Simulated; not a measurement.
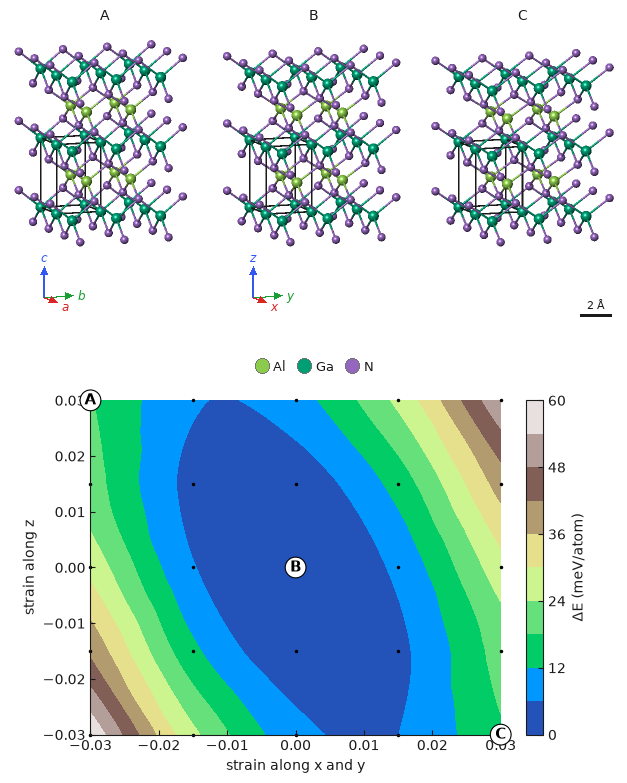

Crystalline AlGaN2 (P-4m2): the cell is strained equally along x and y and separately along z, with the atoms kept at their fractional coordinates. x, y and z are the Cartesian axes of the input. The map is interpolated between the computed points (dots). The lettered frames are marked on it. Style: ball-and-stick. Shown: the cell of the calculation, repeated 2 × 2 × 2 with one cell outlined, slightly off an axis.

Level of theory: DFT r2SCAN, scalar-relativistic, plane waves, PAW. Settings: plane-wave cutoff 500 eV; k-point mesh 8 × 8 × 6; occupations gaussian; smearing width 0.05 eV; no spin polarisation. Energies (free energies at the smearing named) are counted from the cell as listed in its source, which wasn't relaxed.

Question: What does the map show?

Answer: In pairs of (strain along x and y; strain along z): the lowest computed point lies at (0.000, 0.000) (0.0 meV/atom), the highest at (−0.030, −0.030) (59.0 meV/atom). The valley is tilted: raising the in-plane strain is made harder by raising the strain along z. Over the ranges scanned the energy rises more along the first axis, the in-plane strain. The pressure runs from −15.3 GPa at (0.030, 0.030) to 21.9 GPa at (−0.030, −0.030). The frames lie at A (−0.030, 0.030): 18.3 meV/atom, B (0.000, 0.000): 0.0 meV/atom, C (0.030, −0.030): 17.2 meV/atom.

Cost: 25 of the runs behind this (r2SCAN single point; inputs of 4 atoms) took 4.9 to 19 s of wall time each (median 12 s), on one thread of Intel Xeon 6975P-C (Granite Rapids) or Intel Xeon Platinum 8259CL (Skylake/Cascade Lake). Launch command: `dft run input.yaml --threads 1 --pin off --max-ram 2560MiB --backend cpu --events-out ev --progress --plain --runs-dir out`. The hosts were shared with other jobs. The program was a development build.
